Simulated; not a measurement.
Start from this file.

```
Ta O
1.0
     5.24711    0.00000    0.00000
     0.00000    5.24711    0.00000
     0.00000    0.00000    9.55142
Ta O
4 10
Direct
  0.00000 0.00000 0.20056
  0.50000 0.50000 0.29944
  0.50000 0.50000 0.70056
  0.00000 0.00000 0.79944
  0.00000 0.00000 0.00000
  0.77108 0.22892 0.28768
  0.22892 0.77108 0.28768
  0.72892 0.72892 0.21232
  0.27108 0.27108 0.21232
  0.50000 0.50000 0.50000
  0.27108 0.72892 0.78768
  0.72892 0.27108 0.78768
  0.22892 0.22892 0.71232
  0.77108 0.77108 0.71232
```

Work out the structure from the coordinates.

Answer. The material is Ta₂O₅. The symmetry is that of I-42m (No. 121), on a body-centred tetragonal lattice. Atoms per cell: 14 (4 Ta, 10 O). Ta bonds to five O in a distorted trigonal bipyramidal arrangement at 1.89 to 2.01 Å. The O atoms are each bonded to two Ta at 1.89 to 2.01 Å. The bonds build a three-dimensional framework.

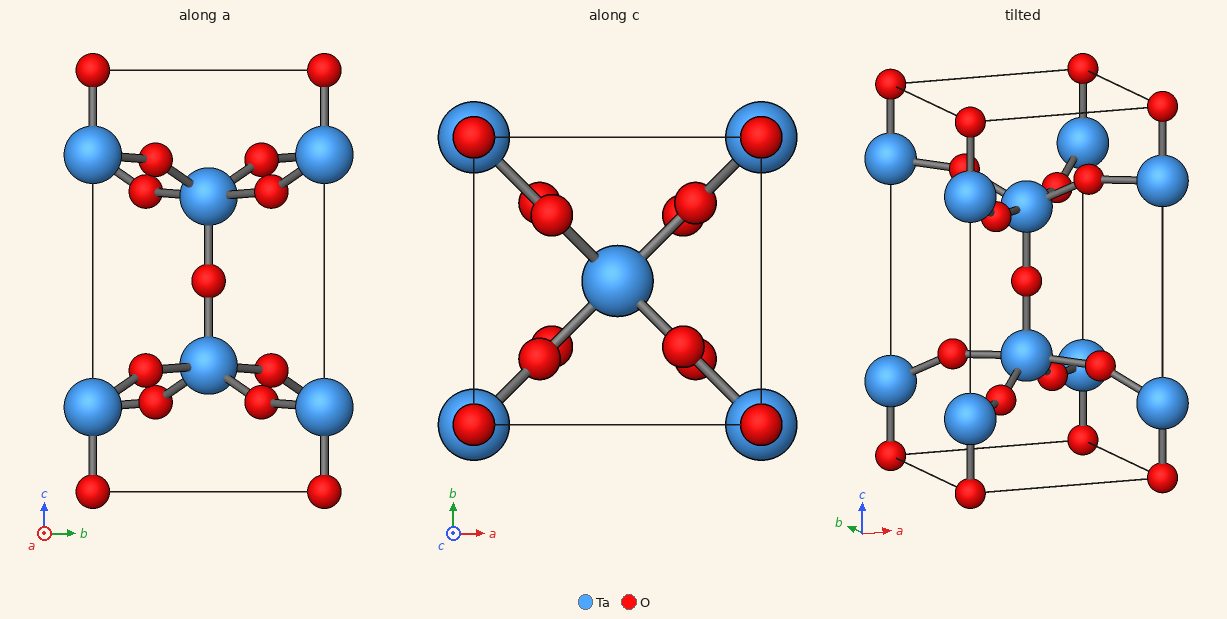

Shown here is a ball-and-stick view of the crystal, taken along the a axis, along the c axis and slightly off an axis. Thin lines show the conventional unit cell, with boundary atoms drawn in all their periodic places.

The structure was taken from a structure listed in the Materials Project. The atoms were relaxed in a fixed cell with DFT r2SCAN, scalar-relativistic, plane waves, PAW.

At this level of theory the run's own cell isn't at rest (stretched, at -7 GPa), so its distances can differ from those at equilibrium, the more so the softer the solid.

The r2SCAN relaxation behind this (7 atoms in its input) took 50 s on 2 threads of AMD EPYC 9R45 (Zen 5), with a peak memory of 0.93 GiB. Command: `dft run input.yaml --threads 2 --pin off --max-ram 5120MiB --backend cpu --events-out ev --progress --plain --runs-dir out`. The host was shared with other jobs. The program was a development build.
